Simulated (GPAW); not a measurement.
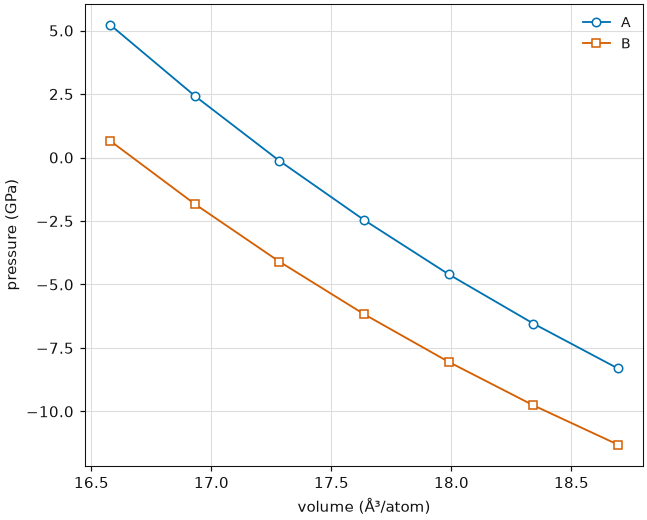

The figure shows the pressure against volume, with one curve for each functional, for Ti (space group P6_3/mmc). The labels are replaced by letters. In alphabetical order the cases are: PBEsol; r2SCAN.

Calculation (GPAW 26.7.0): PAW DFT in plane waves, on a grid or in atomic orbitals, no spin polarisation; energies at scaled volumes of the given cell, shape and fractions fixed, counted from the fit's minimum, third-order Birch-Murnaghan fit. All runs: no spin polarisation.

```
       setting        value
   occupations  Fermi–Dirac
smearing width      0.05 eV
   wave cutoff       600 eV
```

**Which letter stands for which functional?**

A: r2SCAN; B: PBEsol.

Keep in mind: the fit and the printed pressures may not fully agree, or the minimum may lie near the end of the range (r2SCAN); the atomic fractions, and in a volume scan the shape, are frozen while scaling, which makes layered, chain and framework solids too stiff.

Wall-clock times with 2 atoms in the input: r2SCAN equation of state, 2.3 min on 4 MPI ranks of Arm Neoverse V1; PBEsol equation of state, 2.6 min on one thread of Intel Xeon 6975P-C (Granite Rapids). This isn't a like-for-like benchmark. The hosts were shared with other jobs.
